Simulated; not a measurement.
**Ti$_{12}$N$_{12}$Cl: single-point calculation (part 1 of 2)**

- system: Ti$_{12}$N$_{12}$Cl (slab, 25 atoms in the cell)
- method: DFT PBE+D3(BJ), scalar-relativistic, plane waves, PAW, no spin polarisation

The structure derives from an entry of the Crystallography Open Database. It belongs to a series of runs on one base structure; here: the whole at its places in the relaxed adsorbed structure. Figures and captions count atoms from 1; the log counts them from 0 in places.

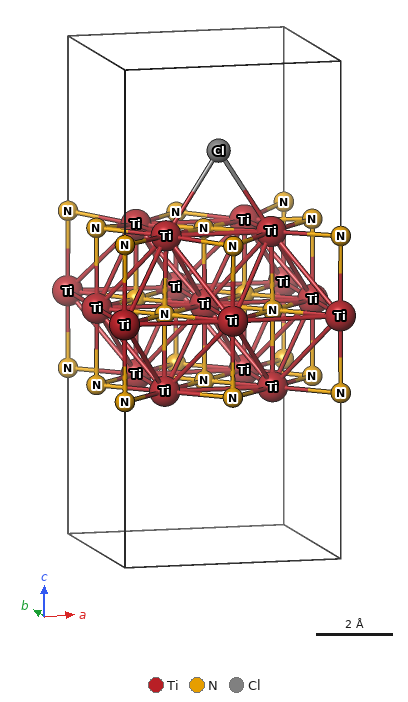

Figure 1. The structure as given in the input (ball-and-stick view of the cell of the calculation, with the vacuum cut short, seen slightly off an axis). An atom can appear more than once, as a periodic image.

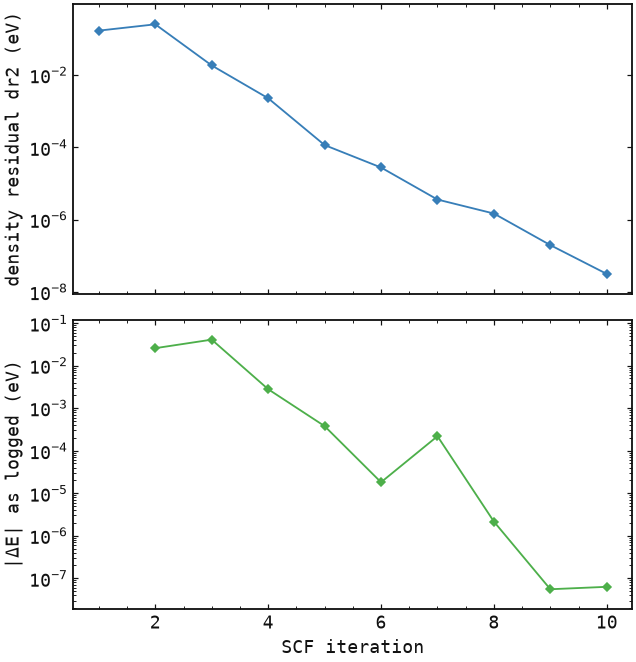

Figure 2. Convergence of the self-consistent field: density residual dr2 and size of the energy change against the SCF iteration. The residual falls almost steadily, with no more than small rises.

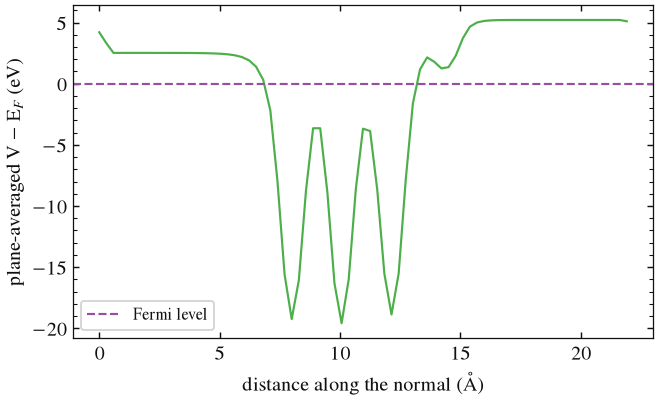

Figure 3. Plane average of the electrostatic potential energy of an electron across the cell, from the Fermi level. The vacuum level lies 5.21 eV above the Fermi level on the upper side and 2.52 eV on the lower.

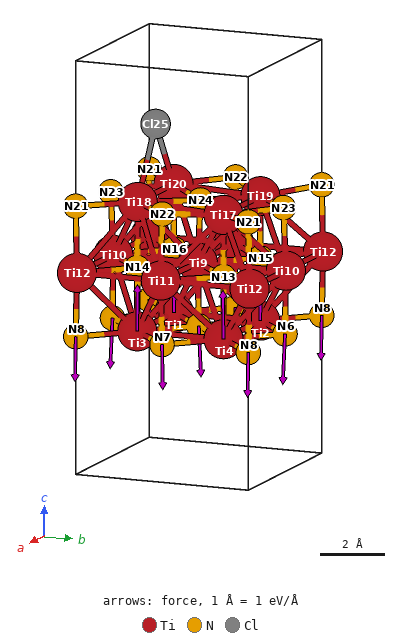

Figure 4. Forces on the atoms as pink arrows (ball-and-stick view of the cell of the calculation, with the vacuum cut short, seen slightly off an axis; atoms are numbered from 1 in the order of the input); the smallest are left out. The largest act on N5, N6 (1.68 eV/Å); Ti2, Ti4 (1.63 eV/Å); Ti1, Ti3 (1.54 eV/Å); N7, N8 (1.49 eV/Å). The geometry is not a stationary point of this energy.

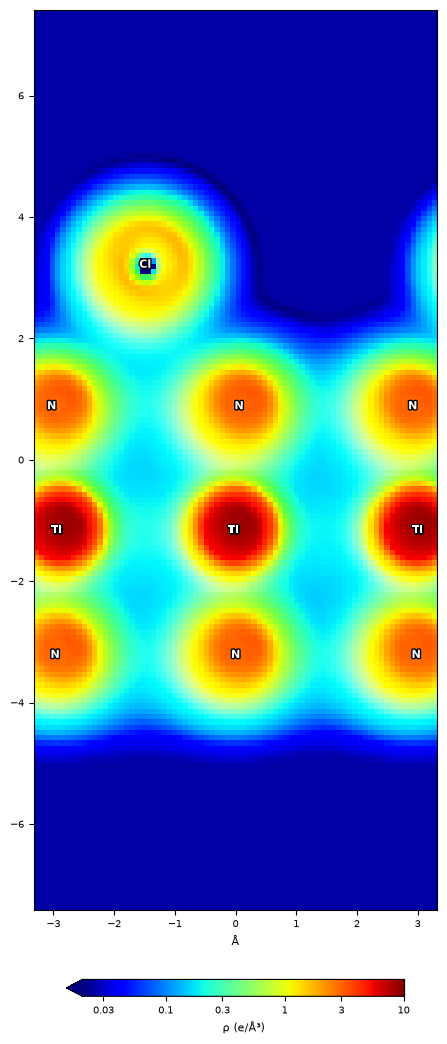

Figure 5. Valence charge density (pseudo) on the (100) plane of the calculation cell, a cut from vacuum to vacuum. Ti–Ti (2.91 Å): the density is about 0.22 e/Å³ at the midpoint. Ti–N (2.05 Å): ρ at the midpoint is about 0.59 e/Å³. Ti–Ti (2.91 Å): ρ at the midpoint is about 0.22 e/Å³. The density dies away to nearly zero in the vacuum. In a PAW calculation such maps are meaningful between the atoms, not at the nuclei.

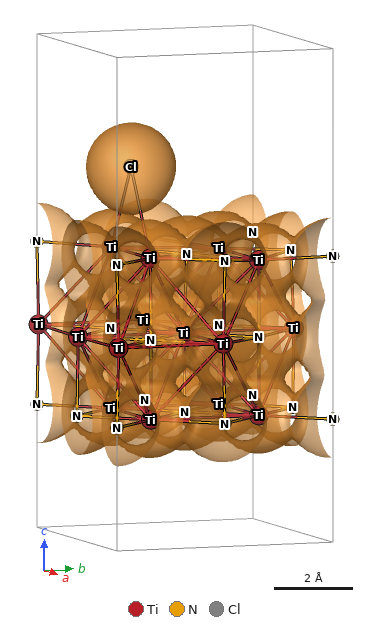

Figure 6. Isosurface of the valence charge density (pseudo) at 0.3 e/Å³ (orange), seen slightly off an axis. Sticks mark near contacts. At this value the density is joined into sheets; it holds about 90 % of the electrons treated as valence (semicore included). It is pinched off along the Ti–Cl (2.67 Å) and Ti–Ti (2.89 Å) contacts. On the grid the lowest density along these lines, outside the cores, is 0.66 e/Å³ (Ti–N, 2.00 Å), 0.24 e/Å³ (Ti–Cl, 2.67 Å), 0.22 e/Å³ (Ti–Ti, 2.89 Å) and 0.59 e/Å³ (Ti–N, 2.05 Å).

These pictures come from the run below.

Input:
```yaml
crystal:
  lattice:
    - [5.9476498275, 0.0, 0.0]
    - [0.0, 5.9476498275, 0.0]
    - [0.0, 0.0, 22.2056235252]
  atoms:
    - { symbol: Ti, position: [0.25, 0.25, 0.3602690999] }
    - { symbol: Ti, position: [0.25, 0.75, 0.3602690999] }
    - { symbol: Ti, position: [0.75, 0.25, 0.3602690999] }
    - { symbol: Ti, position: [0.75, 0.75, 0.3602690999] }
    - { symbol: "N", position: [0.5, 0.5, 0.3602690999] }
    - { symbol: "N", position: [0.5, 0.0, 0.3602690999] }
    - { symbol: "N", position: [0.0, 0.5, 0.3602690999] }
    - { symbol: "N", position: [0.0, 0.0, 0.3602690999] }
    - { symbol: Ti, position: [0.5, 0.4949749693, 0.4527971553] }
    - { symbol: Ti, position: [0.5, 0.0050250307, 0.4527971553] }
    - { symbol: Ti, position: [0.0, 0.4927891434, 0.4537249406] }
    - { symbol: Ti, position: [0.0, 0.0072108566, 0.4537249406] }
    - { symbol: "N", position: [0.7512750124, 0.75, 0.4519707528] }
    - { symbol: "N", position: [0.7503974234, 0.25, 0.4536325595] }
    - { symbol: "N", position: [0.2487249876, 0.75, 0.4519707528] }
    - { symbol: "N", position: [0.2496025766, 0.25, 0.4536325595] }
    - { symbol: Ti, position: [0.7512699536, 0.75, 0.5422036485] }
    - { symbol: Ti, position: [0.7431820797, 0.25, 0.5490471099] }
    - { symbol: Ti, position: [0.2487300464, 0.75, 0.5422036485] }
    - { symbol: Ti, position: [0.2568179203, 0.25, 0.5490471099] }
    - { symbol: "N", position: [0.0, -0.0004010468, 0.5510922575] }
    - { symbol: "N", position: [0.0, 0.5004010468, 0.5510922575] }
    - { symbol: "N", position: [0.5, -0.0095183038, 0.5447408339] }
    - { symbol: "N", position: [0.5, 0.5095183038, 0.5447408339] }
    - { symbol: Cl, position: [0.5, 0.25, 0.6499180707] }
basis:
  ecutwfc: 420
kpoints:
  mp_grid: { grid: [3, 3, 1] }
hamiltonian:
  xc: pbe
  dispersion: d3bj
scf:
  occupations: { method: gaussian, width: 0.1 }
output:
  forces: true
  eigenvalues: true
  write_density: true
  volumetric_format: npy
efield:
  axis: 3
  dipole_correction: true
  ramp_width: 0.04
```

Launched with:
```bash
dft run input.yaml --threads 8 --pin off --max-ram 20480MiB --backend cpu --events-out ev --progress --plain --runs-dir out
```

Output:
```
Engine: dft, aarch64-unknown-linux-gnu
Pseudopotentials: kind: paw
Pseudopotential: Ti, paw, valence charge 12, recommended cutoff 420 eV (normal), Ti.paw
Pseudopotential: N, paw, valence charge 5, recommended cutoff 420 eV (normal), N.paw
Pseudopotential: Cl, paw, valence charge 7, recommended cutoff 420 eV (normal), Cl.paw
Functional definition: PBE
  parameter kappa = 0.804
  parameter beta = 0.06672455060314922
  exchange = pbe_x(kappa = kappa, mu = beta*pi^2/3)
  correlation = pbe_c(beta = beta)
Crystal: 25 atoms, lattice volume = 785.514 Å³
Basis set: ecut = 420 eV, 15291 PW (Γ), exchange–correlation on 80×80×300 points (8 copies of the dense FFT grid, shifted against one another)
Bands: 131, of which v1, the nominal top of the filled ones, is band 106 counted from 1 (105 counted from 0)
Symmetry: 4 space group operations
Space group: Pmm2 (ITA 25), of the structure as read, at distance tolerance 9.2e-5 Å
k-points: 4 of 9
Non-local potential: Ti, projectors of the file, l = 0: 3, l = 1: 2, l = 2: 3, l = 3: 1
Non-local potential: N, projectors of the file, l = 0: 2, l = 1: 2, l = 2: 1
Non-local potential: Cl, projectors of the file, l = 0: 2, l = 1: 2, l = 2: 2
PAW form: soft (Blöchl's): semilocal exchange-correlation on the pseudo side does not see the compensation charge
PAW one-centre angular grid: Ti, 590 points (default); XC on 64 Gauss nodes
PAW one-centre angular grid: N, 110 points (default); XC on 64 Gauss nodes
PAW one-centre angular grid: Cl, 110 points (default); XC on 64 Gauss nodes
Initial density: superposition of atomic densities (neutral atoms: chi_scale 0, normalization atom), corrected by the library's trained network
Initial wavefunctions: pseudopotential atomic-orbital guess
Functional: x = pbe(κ = 0.804, μ = 0.2195149727645171), c = pbe(β = 0.06672455060314922)
SCF iter   1: F=—  HF=-35728.605231 eV  |F-HF|=—  |Δ(HF+E_count)|=         —  Δρ=3.52e-3  dr2=1.70e-1  ethr=1.77e-3  p=-0.446 e·Å  D=-1.03e-1 V/Å  ΔV_dip=2.28 eV  dr2_dipole=1.46e-2  V_vac-E_F(+/−)=5.02/2.74 eV  ⟨swp⟩=8.2  Hψ=2529  notcnv=0
efield: sawtooth ramp at fractional position 0.9851 (placed from the atoms, in the widest stretch of the axis that holds none; the zero of the levels goes with the place), width 0.0400; the density the first Hamiltonian is built on has a dipole p = -0.446 e·Å; the dipole correction subtracts the counter field D = -1.03e-1 V/Å, which shifts the + side's vacuum level by +2.28 eV against the − side's; the planar-averaged density in the ramp window peaks in size at 6.8e-6 e/Å³
preconditioner: auto → LDOS  [insulator: Δε(μ)=0.161 eV  Ē_g=7.973 eV  σ=0.100 eV  W_gap=0.70  n_scr=130 (ndim 8)  ℏωp=14.2 eV  f_vac=0.626  D(μ)=6.58/eV (n_scr^D=28)  ε∞_Penn≈4.2  β→1.0]
SCF iter   2: F=—  HF=-35728.630952 eV  |F-HF|=—  |Δ(HF+E_count)|=   2.57e-2  Δρ=3.92e-3  dr2=2.54e-1  ethr=8.05e-5  p=-0.562 e·Å  D=-1.30e-1 V/Å  ΔV_dip=2.88 eV  dr2_dipole=1.89e-2  V_vac-E_F(+/−)=5.46/2.58 eV  ⟨swp⟩=4.0  Hψ=1314  notcnv=0  defer=65
SCF iter   3: F=—  HF=-35728.590168 eV  |F-HF|=—  |Δ(HF+E_count)|=   4.08e-2  Δρ=1.27e-3  dr2=1.85e-2  ethr=8.05e-5  p=-0.512 e·Å  D=-1.18e-1 V/Å  ΔV_dip=2.62 eV  dr2_dipole=5.82e-7  V_vac-E_F(+/−)=5.19/2.57 eV  ⟨swp⟩=3.0  Hψ=734  notcnv=0  defer=65
SCF iter   4: F=—  HF=-35728.587382 eV  |F-HF|=—  |Δ(HF+E_count)|=   2.79e-3  Δρ=4.78e-4  dr2=2.29e-3  ethr=8.75e-6  p=-0.519 e·Å  D=-1.20e-1 V/Å  ΔV_dip=2.66 eV  dr2_dipole=6.65e-5  V_vac-E_F(+/−)=5.21/2.55 eV  ⟨swp⟩=2.0  Hψ=835  notcnv=0  defer=10
SCF iter   5: F=—  HF=-35728.587004 eV  |F-HF|=—  |Δ(HF+E_count)|=   3.78e-4  Δρ=9.00e-5  dr2=1.16e-4  ethr=1.09e-6  p=-0.523 e·Å  D=-1.21e-1 V/Å  ΔV_dip=2.68 eV  dr2_dipole=5.01e-7  V_vac-E_F(+/−)=5.22/2.54 eV  ⟨swp⟩=3.0  Hψ=854  notcnv=0  defer=10
SCF iter   6: F=—  HF=-35728.587022 eV  |F-HF|=—  |Δ(HF+E_count)|=   1.81e-5  Δρ=4.02e-5  dr2=2.78e-5  ethr=5.50e-8  p=-0.525 e·Å  D=-1.21e-1 V/Å  ΔV_dip=2.68 eV  dr2_dipole=3.14e-8  V_vac-E_F(+/−)=5.21/2.53 eV  ⟨swp⟩=3.0  Hψ=848  notcnv=0  defer=10
SCF iter   7: F=—  HF=-35728.587241 eV  |F-HF|=—  |Δ(HF+E_count)|=   2.19e-4  Δρ=1.59e-5  dr2=3.61e-6  ethr=1.32e-8  p=-0.526 e·Å  D=-1.21e-1 V/Å  ΔV_dip=2.69 eV  dr2_dipole=2.49e-7  V_vac-E_F(+/−)=5.21/2.52 eV  ⟨swp⟩=3.0  Hψ=880  notcnv=0  defer=10
SCF iter   8: F=—  HF=-35728.587243 eV  |F-HF|=—  |Δ(HF+E_count)|=   2.15e-6  Δρ=1.14e-5  dr2=1.48e-6  ethr=1.71e-9  p=-0.526 e·Å  D=-1.21e-1 V/Å  ΔV_dip=2.69 eV  dr2_dipole=5.74e-10  V_vac-E_F(+/−)=5.21/2.52 eV  ⟨swp⟩=3.2  Hψ=896  notcnv=0  defer=10
SCF iter   9: F=—  HF=-35728.587243 eV  |F-HF|=—  |Δ(HF+E_count)|=   5.52e-8  Δρ=3.65e-6  dr2=1.98e-7  ethr=7.00e-10  p=-0.527 e·Å  D=-1.21e-1 V/Å  ΔV_dip=2.69 eV  dr2_dipole=7.45e-9  V_vac-E_F(+/−)=5.21/2.52 eV  ⟨swp⟩=2.2  Hψ=705  notcnv=0  defer=10
SCF iter  10: F=-35728.587243 eV  HF=-35728.587243 eV  |F-HF|=2.36e-8  |Δ(HF+E_count)|=   6.30e-8  Δρ=1.32e-6  dr2=3.16e-8  ethr=4.74e-11  p=-0.527 e·Å  D=-1.21e-1 V/Å  ΔV_dip=2.69 eV  dr2_dipole=3.62e-9  V_vac-E_F(+/−)=5.21/2.52 eV  ⟨swp⟩=18.0  Hψ=2712  notcnv=0
SCF 1 converged in 10 iterations: F = -35728.587243 eV  dr2 = 3.16e-8
  greatest PAW one-centre occupation: 0.999 electrons in one spin orbital (limit 2), on the Ti atom at site 9 (counted from 0), in its partial waves of l = 0
SCF converged after 10 iterations
Free energy (F): -35728.587243 eV
Harris-Foulkes:  -35728.587243 eV  (|F-HF|=2.36e-8)
Internal energy: -35728.552326 eV  (E = F + TS)
E sigma→0 (E₀):  -35728.569785 eV
Entropy (-TS):   -0.034917 eV (-1.397 meV/atom)
Fermi energy:    2.474694 eV
Dipole field:    D = -0.121266 V/Å  (p = -0.526418 e·Å, saw-weighted, corrected)
Work function:   Φ+ = 5.2123 eV   Φ− = 2.5195 eV
Levels:          The Fermi level and band energies are counted from a zero that moves with the ramp; work functions are not
```

The PBE+D3(BJ) single point behind this (25 atoms in its input) took 9.5 s (wall time) on 8 threads of Arm Neoverse V1, with a peak memory of 2 GiB. The host was shared with other jobs. The program was a development build.
